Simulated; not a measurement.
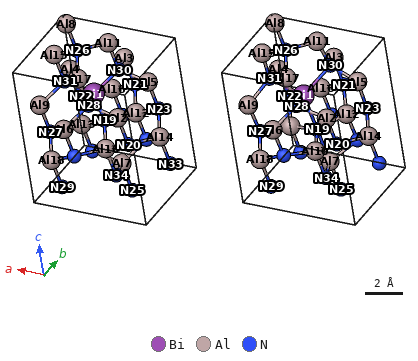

Two geometries of a defect cell of composition Al₁₇BiN₁₈, drawn at one scale. One is the start of a relaxation, the other its converged end. Style: ball-and-stick. Shown: the cell of the calculation (origin shifted), from a free direction.

The calculation used DFT PBEsol, scalar-relativistic, plane waves, PAW. Settings: plane-wave cutoff 420 eV; k-point mesh 2 × 2 × 2; occupations gaussian; smearing width 0.02 eV; mesh shifted by (0.5, 0.5, 0.5); no spin polarisation; atoms relaxed in a fixed cell; force threshold 0.03 eV/Å; at most 40 steps.

Which of the two is the end point?

Answer. The right one is the relaxed one. The energy falls by 6.045 eV per cell of the calculation in 6 accepted moves (7 points after the start). The largest force component goes from 8.5 to 0.0081 eV/Å. The line search rejected the trial step at point 5 of the run, counted from 0. An N atom moves most: 0.66 Å along [−1 −1 −1]. By element the largest moves are N 0.66 Å, Al 0.16 Å, Bi 0.13 Å. The lattice vectors keep their values. Some distances before and after: Al–N 3.080 → 2.267 Å, Bi–N 1.904 → 2.428 Å, Bi–N 1.892 → 2.206 Å, Al–N 1.904 → 2.001 Å. New near contacts form, among them: Al–N (3.08 → 2.27 Å). Bond angles that change, for instance: Bi–N–Al 108.1° → 92.0°, N–Al–N 108.1° → 93.0°, Bi–N–Al 110.8° → 101.1°.

Limits of the set-up: the periodic images lie only 7.3 Å apart, so the values are limited by the cell's size.

Cost: the PBEsol relaxation behind this (36 atoms in its input) took 23 s of wall time on 8 threads of Arm Neoverse V1, with a peak memory of 0.66 GiB. Command: `dft run input.yaml --threads 8 --pin off --max-ram 16384MiB --backend cpu --events-out ev --progress --plain --runs-dir out`. The host was shared, and the program was a development build.
